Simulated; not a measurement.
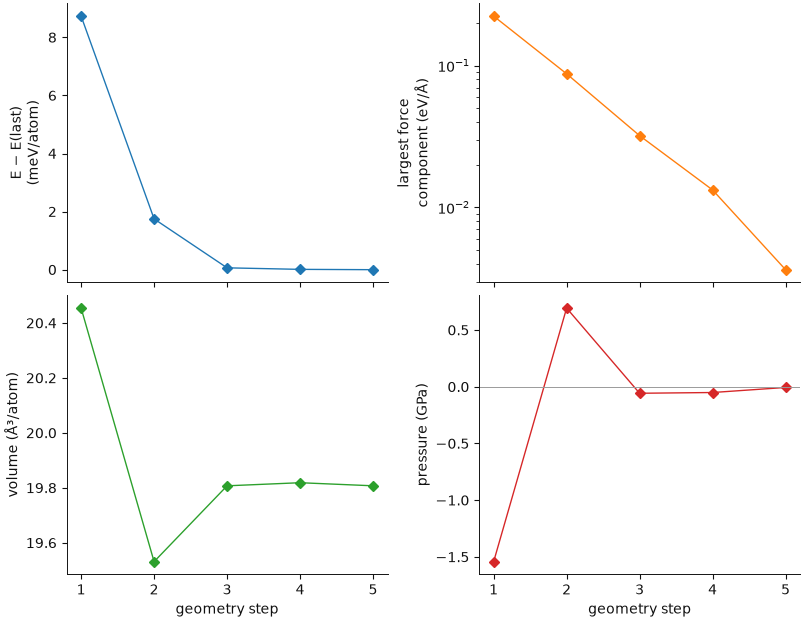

History of a geometry optimisation. The run: Ge (P4_32_12, 12 atoms in the cell), by DFT, LDA (PW92), plane waves (420 eV) with PAW, scalar-relativistic; 3×3×3 k-mesh, Fermi–Dirac smearing of 0.05 eV. Atoms and cell relax. A closing SCF on a freshly chosen basis isn't drawn.

The optimisation met its thresholds at geometry 5, counting the start as the first. The energy fell by about 8.7 meV/atom from the first step to the last. The largest force component goes from about 0.22 eV/Å at the start to 4 × 10⁻³ eV/Å at the end. The volume shrinks from 20.45 to 19.81 Å³ per atom (−3.2 %), overshooting to 19.53 at step 2, as the pressure goes from −1.5 GPa to about 0 GPa.

Cost: the run behind this (12 atoms in its input) needed 42 s of wall time on 2 threads (processor not recorded). The program was a development build.
